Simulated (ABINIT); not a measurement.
## AlN: single-point calculation

System: AlN (P1, 4 atoms in the cell).
Method: Kohn-Sham DFT of a periodic cell, BLYP, JTH PAW PBE v2.0, no spin polarisation (ABINIT 10.8.3).

The structure derives from an entry of the Crystallography Open Database.

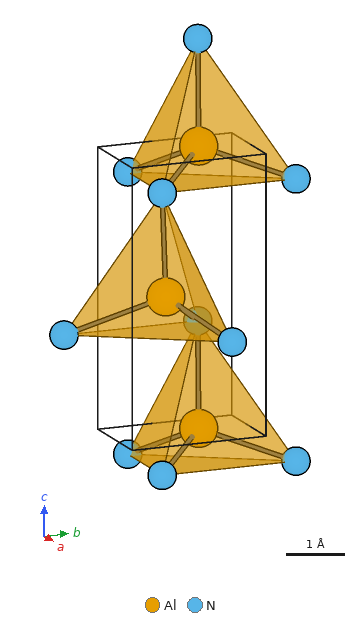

*The input geometry (polyhedral view of the cell of the calculation, seen slightly off an axis; polyhedra are completed across the faces of the cell).*

Key numbers:

- outcome: converged
- space group (tolerance 0.01 Å): P1 (1)
- electrons treated: 16
- free energy: −664.6958 eV
- Fermi energy: 7.804 eV
- gap on the k-point mesh: 4.52 eV
- pressure: 7.16 GPa
- largest force (length of the vector): 1.380 eV/Å
- hardware: 1 thread of Arm Neoverse V1, 24 GiB of memory available, shared host
- wall time: 2.9 min
- peak memory: 0.21 GiB

The input:
```
# Pseudopotentials
pp_dirpath "./"
pseudos "Al.GGA_PBE-JTH.xml, N.GGA_PBE-JTH.xml"

# Structure
acell 5.882717426 5.882717426 9.4127258268
rprim
     1.0000000000     0.0000000000     0.0000000000
    -0.5000000000     0.8660254038     0.0000000000
     0.0000000000     0.0000000000     1.0000000000
ntypat 2
znucl 13 7
natom 4
typat 1 1 2 2
xcart
     2.9186484824     1.7194063890     4.7226751672
    -0.0546592690     3.4153318463    -0.0576905966
     2.8382435006     1.6117782342     8.1773338002
    -0.0274281700     3.3782738515     3.5307793467
chkprim 0
chksymtnons 0
tolsym 1.0e-6

# Plane-wave basis
ecut 26.0
pawecutdg 48.0
pawxcdev 0

# k points
kptopt 1
ngkpt 9 9 5
nshiftk 1
shiftk 0.0 0.0 0.0

# Exchange and correlation
ixc -106131

# Bands and occupations
nband 12
occopt 7
tsmear 0.00183747

# SCF cycle
nstep 100
tolvrs 1.0e-9

# Output
iomode 3
prtwf 0
prtden 0
prteig 0
prtebands 0
enunit 1
```

Launch command:
```bash
abinit run.abi > log 2>&1
```

Output:
```
.Version 10.8.3 of ABINIT
 Symmetries : space group P1 (#  1); Bravais aP (primitive triclinic)
================================================================================
 Values of the parameters that define the memory need of the present run
     intxc =       0    ionmov =       0      iscf =      17    lmnmax =       8
     lnmax =       4     mgfft =      45  mpssoang =       2    mqgrid =    3001
     natom =       4  nloc_mem =       2    nspden =       1   nspinor =       1
    nsppol =       1      nsym =       1    n1xccc =       1    ntypat =       2
    occopt =       7   xclevel =       2
       mpw =        1801          nfft =       40500          nkpt =         203
 PAW method is used; the additional fine FFT grid is defined by:
   mgfftf=        60    nfftf =     96000
================================================================================
================================================================================

--------------------------------------------------------------------------------
------------- Echo of variables that govern the present computation ------------
--------------------------------------------------------------------------------
 -outvars: echo values of preprocessed input variables --------
            acell      5.8827174260E+00  5.8827174260E+00  9.4127258268E+00 Bohr
              amu      2.69815390E+01  1.40067400E+01
          chkprim           0
      chksymtnons           0
             ecut      2.60000000E+01 Hartree
           enunit           1
                       outvar_i_n : Printing only first  50 k-points.
              ixc     -106131
                       outvar_i_n : Printing only first  50 k-points.
         kptrlatt        9    0    0      0    9    0      0    0    5
          kptrlen      4.70636291E+01
            natom           4
            nband          12
            ngfft          30      30      45
          ngfftdg          40      40      60
             nkpt         203
            nstep         100
             nsym           1
           ntypat           2
                       prtocc : prtvol=0, do not print more k-points.
           occopt           7
        pawecutdg      4.80000000E+01 Hartree
         pawxcdev           0
           prtden           0
        prtebands           0
           prteig           0
            prtwf           0
            rprim      1.0000000000E+00  0.0000000000E+00  0.0000000000E+00
                      -5.0000000000E-01  8.6602540380E-01  0.0000000000E+00
                       0.0000000000E+00  0.0000000000E+00  1.0000000000E+00
          spgroup           1
           tolsym      1.00000000E-06
           tolvrs      1.00000000E-09
           tsmear      1.83747000E-03 Hartree
            typat      1  1  2  2
           useylm           1
                       outvars : Printing only first  50 k-points.
           xangst      1.5444822625E+00  9.0987067672E-01  2.4991320713E+00
                      -2.8924439500E-02  1.8073157795E+00 -3.0528548983E-02
                       1.5019337785E+00  8.5291630999E-01  4.3272586901E+00
                      -1.4514362491E-02  1.7877055332E+00  1.8684079657E+00
            xcart      2.9186484824E+00  1.7194063890E+00  4.7226751672E+00
                      -5.4659269000E-02  3.4153318463E+00 -5.7690596600E-02
                       2.8382435006E+00  1.6117782342E+00  8.1773338002E+00
                      -2.7428170000E-02  3.3782738515E+00  3.5307793467E+00
             xred      6.6488800000E-01  3.3749699999E-01  5.0173299999E-01
                       3.2590099999E-01  6.7038499999E-01 -6.1290000008E-03
                       6.4065700000E-01  3.1637099999E-01  8.6875300000E-01
                       3.2689300000E-01  6.6311100000E-01  3.7510700000E-01
            znucl       13.00000    7.00000

================================================================================

 chkinp: Checking input parameters for consistency.

================================================================================
== DATASET  1 ==================================================================

--- !DatasetInfo
iteration_state: {dtset: 1, }
dimensions: {natom: 4, nkpt: 203, mband: 12, nsppol: 1, nspinor: 1, nspden: 1, mpw: 1801, }
cutoff_energies: {ecut:  26.0, pawecutdg:  48.0, }
electrons: {nelect:   1.60000000E+01, charge:   0.00000000E+00, occopt:   7.00000000E+00, tsmear:   1.83747000E-03, }
meta: {optdriver: 0, ionmov: 0, optcell: 0, iscf: 17, paral_kgb: 0, }
...

 Real(R)+Recip(G) space primitive vectors, cartesian coordinates (Bohr,Bohr^-1):
 R(1)=  5.8827174  0.0000000  0.0000000  G(1)=  0.1699895  0.0981435  0.0000000
 R(2)= -2.9413587  5.0945827  0.0000000  G(2)=  0.0000000  0.1962869  0.0000000
 R(3)=  0.0000000  0.0000000  9.4127258  G(3)=  0.0000000  0.0000000  0.1062392
 Unit cell volume ucvol=  2.8209930E+02 bohr^3
 Angles (23,13,12)=  9.00000000E+01  9.00000000E+01  1.20000000E+02 degrees

 Coarse grid specifications (used for wave-functions):

 getcut: wavevector=  0.0000  0.0000  0.0000  ngfft=  30  30  45
         ecut(hartree)=     26.000   => boxcut(ratio)=   2.03650

 Fine grid specifications (used for densities):

 getcut: wavevector=  0.0000  0.0000  0.0000  ngfft=  40  40  60
         ecut(hartree)=     48.000   => boxcut(ratio)=   2.04386

--- Pseudopotential description ------------------------------------------------
- pspini: atom type   1  psp file is ./Al.GGA_PBE-JTH.xml
 Pseudopotential format is: paw10
 basis_size (lnmax)=  4 (lmn_size=  8), orbitals=   0   0   1   1
 Spheres core radius: rc_sph= 1.90363307
 Shapefunction is SIN type: shapef(r)=[sin(pi*r/rshp)/(pi*r/rshp)]**2
 Radius for shape functions =  1.60786206
 Compensation charge density is not taken into account in XC energy/potential

- pspini: atom type   2  psp file is ./N.GGA_PBE-JTH.xml
 Pseudopotential format is: paw10
 basis_size (lnmax)=  4 (lmn_size=  8), orbitals=   0   0   1   1
 Spheres core radius: rc_sph= 1.20497474
 Shapefunction is SIN type: shapef(r)=[sin(pi*r/rshp)/(pi*r/rshp)]**2
 Radius for shape functions =  1.00243812
 Compensation charge density is not taken into account in XC energy/potential

  -1.78826511E+01                                ecore*ucvol(ha*bohr**3)
--------------------------------------------------------------------------------

================================================================================

--- !BeginCycle
iteration_state: {dtset: 1, }
solver: {iscf: 17, nstep: 100, nline: 4, wfoptalg: 10, }
tolerances: {tolvrs: 1.00E-09, }
...

     iter   Etot(hartree)      deltaE(h)  residm     nres2
 ETOT  1  -24.604832081925    -2.460E+01 1.684E-01 8.264E+01
 ETOT  2  -24.453450791057     1.514E-01 5.252E-02 2.322E+01
 ETOT  3  -24.426783445934     2.667E-02 1.305E-02 1.885E+00
 ETOT  4  -24.427144606169    -3.612E-04 2.635E-03 6.687E-02
 ETOT  5  -24.427099567362     4.504E-05 6.301E-04 4.568E-03
 ETOT  6  -24.427119824822    -2.026E-05 2.834E-04 6.518E-04
 ETOT  7  -24.427119706188     1.186E-07 1.547E-04 3.781E-04
 ETOT  8  -24.427119571591     1.346E-07 6.942E-05 2.866E-05
 ETOT  9  -24.427119573363    -1.772E-09 3.593E-05 3.406E-06
 ETOT 10  -24.427119578782    -5.419E-09 1.696E-05 3.536E-07
 ETOT 11  -24.427119579325    -5.428E-10 1.917E-05 2.450E-07
 ETOT 12  -24.427119579191     1.338E-10 1.187E-05 1.310E-07
 ETOT 13  -24.427119578962     2.290E-10 1.323E-05 2.536E-09
 ETOT 14  -24.427119578966    -3.944E-12 8.049E-06 2.312E-09
 ETOT 15  -24.427119578963     2.636E-12 8.884E-06 9.530E-10

 At SCF step   15       nres2   =  9.53E-10 < tolvrs=  1.00E-09 =>converged.

 Cartesian components of stress tensor (hartree/bohr^3)
  sigma(1 1)= -1.23679730E-04  sigma(3 2)=  5.61246114E-05
  sigma(2 2)= -2.16232300E-04  sigma(3 1)=  1.57301082E-05
  sigma(3 3)= -3.90429047E-04  sigma(2 1)=  2.87573714E-05

--- !ResultsGS
iteration_state: {dtset: 1, }
comment   : Summary of ground state results
lattice_vectors:
- [  5.8827174,   0.0000000,   0.0000000, ]
- [ -2.9413587,   5.0945827,   0.0000000, ]
- [  0.0000000,   0.0000000,   9.4127258, ]
lattice_lengths: [   5.88272,    5.88272,    9.41273, ]
lattice_angles: [ 90.000,  90.000, 120.000, ] # degrees, (23, 13, 12)
lattice_volume:   2.8209930E+02
convergence: {deltae:  2.636E-12, res2:  9.530E-10, residm:  8.884E-06, diffor: null, }
etotal    :  -2.44271196E+01
entropy   :   0.00000000E+00
fermie    :   2.86797022E-01
cartesian_stress_tensor: # hartree/bohr^3
- [ -1.23679730E-04,   2.87573714E-05,   1.57301082E-05, ]
- [  2.87573714E-05,  -2.16232300E-04,   5.61246114E-05, ]
- [  1.57301082E-05,   5.61246114E-05,  -3.90429047E-04, ]
pressure_GPa:   7.1625E+00
xred      :
- [  6.6489E-01,   3.3750E-01,   5.0173E-01, Al]
- [  3.2590E-01,   6.7038E-01,  -6.1290E-03, Al]
- [  6.4066E-01,   3.1637E-01,   8.6875E-01,  N]
- [  3.2689E-01,   6.6311E-01,   3.7511E-01,  N]
cartesian_forces: # hartree/bohr
- [ -1.92048349E-03,  -6.16824514E-03,  -2.43303423E-02, ]
- [ -4.20877773E-03,  -1.51240083E-02,   3.30817694E-03, ]
- [  6.53033532E-03,   1.65427746E-02,   2.01035303E-02, ]
- [ -4.01074099E-04,   4.74947879E-03,   9.18635124E-04, ]
force_length_stats: {min:   4.85410132E-03, max:   2.68413972E-02, mean:   1.82281013E-02, }
...

 Integrated electronic density in atomic spheres:
 ------------------------------------------------
 Atom  Sphere_radius  Integrated_density
    1        1.90363          0.92402440
    2        1.90363          0.89729152
    3        1.20497          2.66419335
    4        1.20497          2.63280444

================================================================================

 ----iterations are completed or convergence reached----

 Mean square residual over all n,k,spin=   41.263E-10; max=  88.845E-07
 reduced coordinates (array xred) for    4 atoms
       0.664887999996      0.337496999985      0.501732999994
       0.325900999991      0.670384999994     -0.006129000001
       0.640656999997      0.316370999994      0.868752999999
       0.326892999998      0.663110999996      0.375106999999
 rms dE/dt=  9.1854E-02; max dE/dt=  2.2891E-01; dE/dt below (all hartree)
    1       0.011255102098      0.025738536707      0.228910860415
    2       0.024716490469      0.064633718725     -0.031242943835
    3      -0.038458677001     -0.065107742943     -0.189332999828
    4       0.002316845974     -0.025413583062     -0.008750841826

 cartesian coordinates (angstrom) at end:
    1      1.54448226247491     0.90987067672255     2.49913207128432
    2     -0.02892443949979     1.80731577950712    -0.03052854898341
    3      1.50193377849215     0.85291630998949     4.32725869007700
    4     -0.01451436249093     1.78770553319051     1.86840796573307

 cartesian forces (hartree/bohr) at end:
    1     -0.00192048349341    -0.00616824514303    -0.02433034233625
    2     -0.00420877772818    -0.01512400827086     0.00330817694462
    3      0.00653033532015     0.01654277462700     0.02010353026761
    4     -0.00040107409856     0.00474947878689     0.00091863512403
 frms,max,avg= 1.1673037E-02 2.4330342E-02   7.235E-06  1.149E-05  1.105E-05 h/b

 cartesian forces (eV/Angstrom) at end:
    1     -0.09875523185252    -0.31718391817053    -1.25111650618545
    2     -0.21642405247785    -0.77770777434410     0.17011329818499
    3      0.33580334370358     0.85066367369224     1.03376509063460
    4     -0.02062405937321     0.24422801882239     0.04723811736586
 frms,max,avg= 6.0025168E-01 1.2511165E+00   3.720E-04  5.909E-04  5.681E-04 e/A
 length scales=  5.882717426000  5.882717426000  9.412725826800 bohr
              =  3.112999997909  3.112999997909  4.980999996641 angstroms
 Fermi (or HOMO) energy (eV) =   7.80414   Average Vxc (eV)=  -9.99553
 Eigenvalues (   eV  ) for nkpt= 203  k points:
 kpt#   1, nband= 12, wtk=  0.00247, kpt=  0.0000  0.0000  0.0000 (reduced coord)
  -7.47819   -5.33601    1.72128    6.69548    6.87795    7.45579    7.50989    7.57884
  12.09945   14.44739   18.36704   18.84092
 prteigrs : prtvol=0 or 1, do not print more k-points.

--- !EnergyTerms
iteration_state     : {dtset: 1, }
comment             : Components of total free energy in Hartree
kinetic             :  1.41781629909942E+01
hartree             :  5.87088723743324E+00
xc                  : -7.66118725126433E+00
Ewald energy        : -2.17304967082022E+01
psp_core            : -6.33913334285704E-02
local_psp           : -1.86209621776999E+01
PAW spherical_terms :  3.59986317456797E+00
internal            : -2.44271240675996E+01
'-kT*entropy'       : -3.89386314499527E-15
total_energy        : -2.44271240675996E+01
total_energy_eV     : -6.64695907881950E+02
...

--- !EnergyTermsDC
iteration_state     : {dtset: 1, }
comment             : '"Double-counting" decomposition of free energy'
band_energy         :  1.42932237184277E+00
Ewald energy        : -2.17304967082022E+01
psp_core            : -6.33913334285704E-02
xc_dc               : -4.84162513821074E+00
PAW spherical_terms :  7.79071229035591E-01
internal            : -2.44271195789631E+01
'-kT*entropy'       : -3.89386314499527E-15
total_energy_dc     : -2.44271195789631E+01
total_energy_dc_eV  : -6.64695785739930E+02
...

--- !EnergyTermsWithPAWCore
iteration_state     : {dtset: 1, }
comment             : 'Components of total free energy, including PAW core contributions'
Total energy        : -5.95722162782909E+02
Total energy DC     : -5.95722158294273E+02
Total energy (eV)   : -1.62104258667769E+04
Total energy DC (eV): -1.62104257446349E+04
...

 Cartesian components of stress tensor (hartree/bohr^3)
  sigma(1 1)= -1.23679730E-04  sigma(3 2)=  5.61246114E-05
  sigma(2 2)= -2.16232300E-04  sigma(3 1)=  1.57301082E-05
  sigma(3 3)= -3.90429047E-04  sigma(2 1)=  2.87573714E-05

-Cartesian components of stress tensor (GPa)         [Pressure=  7.1625E+00 GPa]
- sigma(1 1)= -3.63878328E+00  sigma(3 2)=  1.65124308E+00
- sigma(2 2)= -6.36177390E+00  sigma(3 1)=  4.62795761E-01
- sigma(3 3)= -1.14868191E+01  sigma(2 1)=  8.46071078E-01

== END DATASET(S) ==============================================================
================================================================================

 -outvars: echo values of variables after computation  --------
            acell      5.8827174260E+00  5.8827174260E+00  9.4127258268E+00 Bohr
           etotal     -2.4427119579E+01
            fcart     -1.9204834934E-03 -6.1682451430E-03 -2.4330342336E-02
                      -4.2087777282E-03 -1.5124008271E-02  3.3081769446E-03
                       6.5303353202E-03  1.6542774627E-02  2.0103530268E-02
                      -4.0107409856E-04  4.7494787869E-03  9.1863512403E-04
            rprim      1.0000000000E+00  0.0000000000E+00  0.0000000000E+00
                      -5.0000000000E-01  8.6602540380E-01  0.0000000000E+00
                       0.0000000000E+00  0.0000000000E+00  1.0000000000E+00
           strten     -1.2367972985E-04 -2.1623229976E-04 -3.9042904696E-04
                       5.6124611432E-05  1.5730108181E-05  2.8757371419E-05
           xangst      1.5444822625E+00  9.0987067672E-01  2.4991320713E+00
                      -2.8924439500E-02  1.8073157795E+00 -3.0528548983E-02
                       1.5019337785E+00  8.5291630999E-01  4.3272586901E+00
                      -1.4514362491E-02  1.7877055332E+00  1.8684079657E+00
             xred      6.6488800000E-01  3.3749699999E-01  5.0173299999E-01
                       3.2590099999E-01  6.7038499999E-01 -6.1290000008E-03
                       6.4065700000E-01  3.1637099999E-01  8.6875300000E-01
                       3.2689300000E-01  6.6311100000E-01  3.7510700000E-01
 Calculation completed.
```

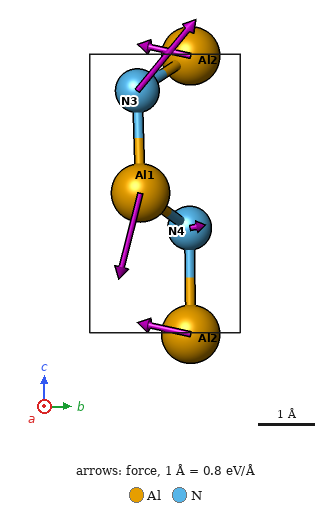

*Forces on the atoms as pink arrows (ball-and-stick view of the cell of the calculation, along the a axis; atoms are numbered from 1 in the order of the input).*

The largest act on N3 (1.38 eV/Å); Al1 (1.29 eV/Å); Al2 (0.82 eV/Å). The geometry is not a stationary point of this energy.
